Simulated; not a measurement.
# Calculations on Ga2S3

Part 1: Relaxation

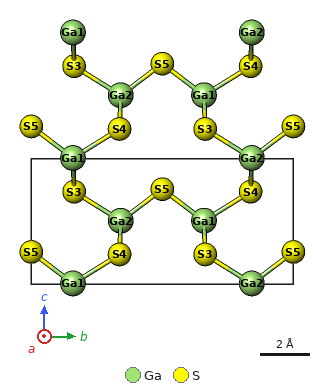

Crystalline Ga2S3 (set up in Imm2), before the relaxation. Style: ball-and-stick. Shown: the conventional cell (2 times the calculation's cell), repeated 1 × 1 × 2 with one cell outlined, along the a axis. Lengths and directions refer to the drawn axes.

Case: volume × 0.94, shape and atoms relaxed.

The calculation used DFT r2SCAN, scalar-relativistic, plane waves, PAW.

The input:
```yaml
crystal:
  lattice:
    - [-1.8068058283, 5.4580471925, 2.6132035173]
    - [1.8068058283, -5.4580471925, 2.6132035173]
    - [1.8068058283, 5.4580471925, -2.6132035173]
  atoms:
    - { symbol: Ga, position: [0.166151493, 0.0073251224, 0.1588263706] }
    - { symbol: Ga, position: [0.8484987519, 0.0073251224, 0.8411736294] }
    - { symbol: S, position: [0.9018587816, 0.2384030784, 0.6634557031] }
    - { symbol: S, position: [0.5749473753, 0.2384030784, 0.3365442969] }
    - { symbol: S, position: [0.2585426082, 0.2585426082, 0.0] }
basis:
  ecutwfc: 500
kpoints:
  mp_grid: { grid: [10, 10, 10] }
hamiltonian:
  xc: r2scan
scf:
  occupations: { method: gaussian, width: 0.02 }
output:
  forces: true
  stress: true
  eigenvalues: true
relax:
  adjacent_minimum: "off"
  f_tol: 0.01
  max_steps: 30
  cell: { stress_tol: 0.1, fix: [volume] }
```

> Predict the outcome.

The largest move relative to the cell is that of S5, 0.037 Å along +c. Largest moves by element: S 0.037 Å, Ga 0.004 Å. The drawn cell changes at constant volume: a 3.614 → 3.625 Å (+0.3 %), b 10.916 → 10.926 Å (+0.1 %), c 5.226 → 5.205 Å (−0.4 %). Among the contacts that change: Ga1–S5 2.175 → 2.192 Å, Ga1–S3 2.290 → 2.304 Å. The space group stays Imm2 (No. 44). The energy falls by 2.6 meV per atom in 3 accepted moves (4 points after the start). Largest force component: 0.35 eV/Å at the start, 0.0063 eV/Å at the end. The pressure goes from 3.97 to 2.66 GPa. The SCF was repeated once at an unchanged geometry on a basis and grid sized afresh for the cell, which shifted the energy by less than 0.05 meV per atom at most. The run took roughly 2.9 core-minutes on a shared host.

History of the run:

| step | E − E(0), meV/atom | largest force component, eV/Å | pressure, GPa | note |
| --- | --- | --- | --- | --- |
| 0 | 0.00 | 0.3492 | 3.97 |  |
| 1 | -2.38 | 0.0594 | 3.00 |  |
| 2 | -2.58 | 0.0229 | 2.66 |  |
| 3 | -2.60 | 0.0063 | 2.66 |  |
| 4 | -2.60 | 0.0063 | 2.66 | same geometry, new basis |

Part 2: Relaxation

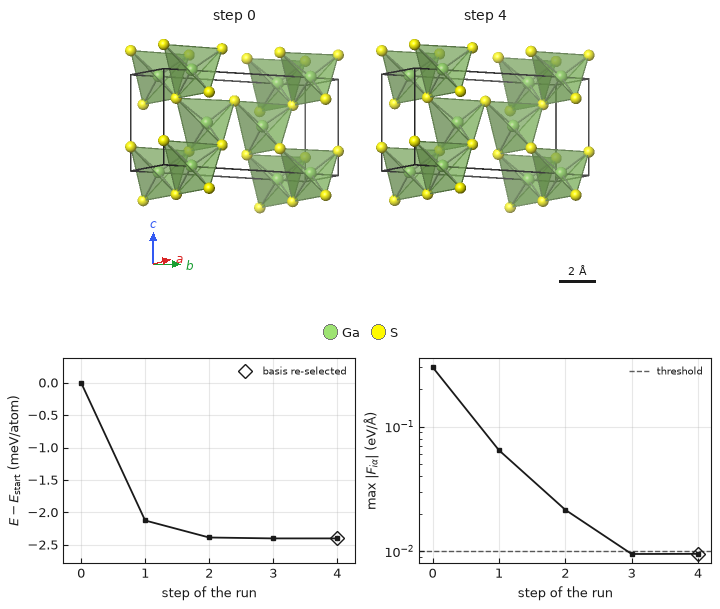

First and last geometry of a relaxation of crystalline Ga₂S₃ (set up in Imm2), with the history of the run. The picture is a polyhedral view of the conventional cell (2 times the calculation's cell), seen from a free direction. Lengths and directions refer to the drawn axes.

Case: volume × 1.03, shape and atoms relaxed.

Method: DFT r2SCAN, scalar-relativistic, plane waves, PAW. Set-up: plane-wave cutoff 500 eV; k-point mesh 10 × 10 × 10; occupations gaussian; smearing width 0.02 eV; no spin polarisation; cell relaxed at fixed volume; force threshold 0.01 eV/Å; at most 30 steps.

Q: What do the curves and the structures tell?

A: It converged. The largest move relative to the cell is that of an S atom, 0.042 Å along −c. By element the largest moves are S 0.042 Å, Ga 0.006 Å. The drawn cell changes at constant volume: a 3.713 → 3.698 Å (−0.4 %), b 11.244 → 11.230 Å (−0.1 %), c 5.411 → 5.440 Å (+0.5 %). Near-neighbour distances that change, for instance: Ga–S 2.225 → 2.207 Å, Ga–S 2.346 → 2.330 Å. The space group stays Imm2 (No. 44). After 3 accepted moves (4 points after the start) the energy has fallen by 2.4 meV per atom. Largest force component: 0.3 eV/Å at the start, 0.0095 eV/Å at the end. The pressure goes from −2.12 to −0.96 GPa. The SCF was repeated once at an unchanged geometry on a basis and grid sized afresh for the cell, which shifted the energy by less than 0.05 meV per atom at most. The run took about 3 core-minutes on a shared host.

Part 3: A change

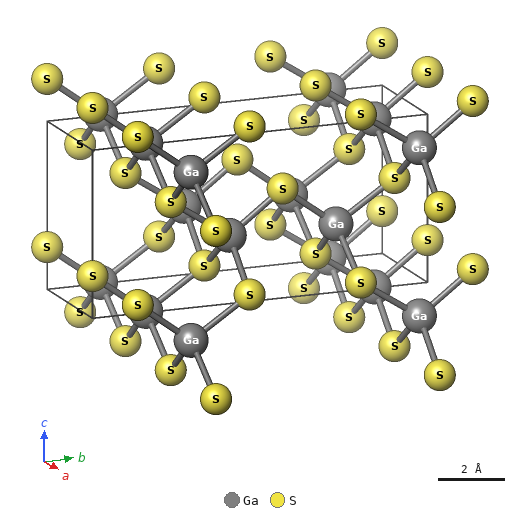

The starting point is a crystal of Ga₂S₃ (set up in Imm2). The picture is a ball-and-stick view of the conventional cell (2 times the calculation's cell), repeated 2 × 1 × 1 with one cell outlined, seen slightly off an axis. Lengths and directions refer to the drawn axes.

These are results of an electronic-structure code, DFT r2SCAN, scalar-relativistic, plane waves, PAW, not measurements. (plane-wave cutoff 500 eV; k-point mesh 10 × 10 × 10; occupations gaussian; smearing width 0.02 eV; no spin polarisation)

Change: The volume is changed by −3.0 %. The cell's shape and the atoms are relaxed at that volume.

The input:
```yaml
crystal:
  lattice:
    - [-1.8195657942, 5.5108498774, 2.65203676]
    - [1.8195657942, -5.5108498774, 2.65203676]
    - [1.8195657942, 5.5108498774, -2.65203676]
  atoms:
    - { symbol: Ga, position: [0.1662255455, 0.0070233779, 0.1592021676] }
    - { symbol: Ga, position: [0.8478212104, 0.0070233779, 0.8407978324] }
    - { symbol: S, position: [0.9084579939, 0.2424337648, 0.6660242291] }
    - { symbol: S, position: [0.5764095357, 0.2424337648, 0.3339757709] }
    - { symbol: S, position: [0.2510847245, 0.2510847245, 0.0] }
basis:
  ecutwfc: 500
kpoints:
  mp_grid: { grid: [10, 10, 10] }
hamiltonian:
  xc: r2scan
scf:
  occupations: { method: gaussian, width: 0.02 }
output:
  forces: true
  stress: true
  eigenvalues: true
relax:
  adjacent_minimum: "off"
  f_tol: 0.01
  max_steps: 30
  cell: { stress_tol: 0.1, fix: [volume] }
```

### Predict the response.

The energy rises by 2.4 meV per atom. Pressure: 0.0 GPa before, 1.2 GPa after. The volume changes by −3.0 %, with a 3.676 → 3.652 Å (−0.7 %), b 11.134 → 11.031 Å (−0.9 %), c 5.358 → 5.281 Å (−1.4 %). The largest move relative to the cell is that of S5, 0.039 Å along +c. Largest moves by element: S 0.039 Å, Ga 0.004 Å. Near-neighbour distances before and after: Ga–S 2.321 → 2.309 to 2.314 Å, Ga–S 2.203 → 2.198 Å. The space group stays Imm2 (No. 44).

Drawn alike, the variant:

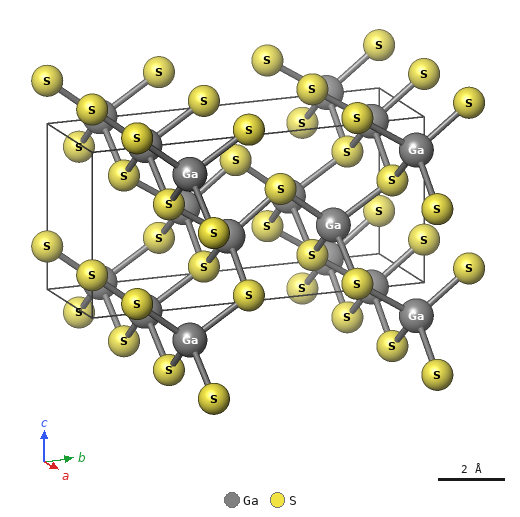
